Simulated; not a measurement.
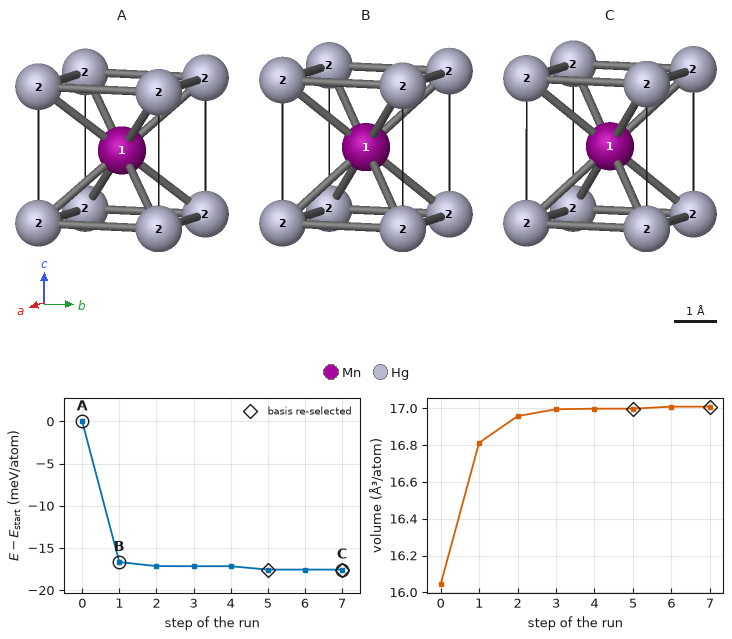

Frames of a relaxation of solid MnHg (set up in P4/mmm), marked on the history of the run. Style: ball-and-stick. Shown: the cell of the calculation, slightly off an axis.

Case: biaxial strain in the a-b plane of -4.0 %; c and atoms relaxed.

Level of theory: DFT PBEsol, scalar-relativistic, plane waves, PAW. (plane-wave cutoff 420 eV; k-point mesh 16 × 16 × 16; occupations gaussian; smearing width 0.1 eV; collinear spin; cell relaxed at fixed a, b, gamma; force threshold 0.008 eV/Å; at most 40 steps)

Describe the path.

The energy falls by 17.6 meV per atom in 5 accepted moves (7 points after the start). All forces vanish by symmetry, so only the cell relaxes. Pressure: 6.19 GPa at the start and −0.08 GPa at the end. At 2 points the geometry stayed and the basis and grid were re-selected for the new cell (energy shift of 0.4 meV per atom at most each time). No atom moves by more than 0.005 Å relative to the cell. The volume changes by +6.0 %, with a = b unchanged at 3.110 Å, c 3.317 → 3.517 Å (+6.0 %). Among the contacts that change: Mn1–Hg2 2.754 → 2.816 Å. The space group stays P4/mmm (No. 123). Energy changes below include the shifts from bases selected anew. From step 0 to 1: volume +4.8 %, energy −16.7 meV per atom. From step 1 to 7: volume +1.2 %, energy −0.9 meV per atom.

```json
{"step": "0", "E − E(0), meV/atom": "0.00", "pressure, GPa": "6.19", "volume, Å³/atom": "16.043", "note": ""}
{"step": "1", "E − E(0), meV/atom": "-16.66", "pressure, GPa": "0.92", "volume, Å³/atom": "16.812", "note": ""}
{"step": "2", "E − E(0), meV/atom": "-17.14", "pressure, GPa": "0.16", "volume, Å³/atom": "16.957", "note": ""}
{"step": "3", "E − E(0), meV/atom": "-17.15", "pressure, GPa": "-0.03", "volume, Å³/atom": "16.995", "note": ""}
{"step": "4", "E − E(0), meV/atom": "-17.15", "pressure, GPa": "-0.04", "volume, Å³/atom": "16.998", "note": ""}
{"step": "5", "E − E(0), meV/atom": "-17.55", "pressure, GPa": "-0.02", "volume, Å³/atom": "16.998", "note": "same geometry, new basis"}
{"step": "6", "E − E(0), meV/atom": "-17.55", "pressure, GPa": "-0.08", "volume, Å³/atom": "17.009", "note": ""}
{"step": "7", "E − E(0), meV/atom": "-17.55", "pressure, GPa": "-0.08", "volume, Å³/atom": "17.009", "note": "same geometry, new basis"}
```

The PBEsol cell relaxation behind this (2 atoms in its input) took 2.8 min of wall time on one thread of Intel Xeon 6975P-C (Granite Rapids), with a peak memory of 0.77 GiB. Command: `dft run input.yaml --threads 1 --pin off --max-ram 2560MiB --backend cpu --events-out ev --progress --plain --runs-dir out`. The host was shared with other jobs. The program was a development build.
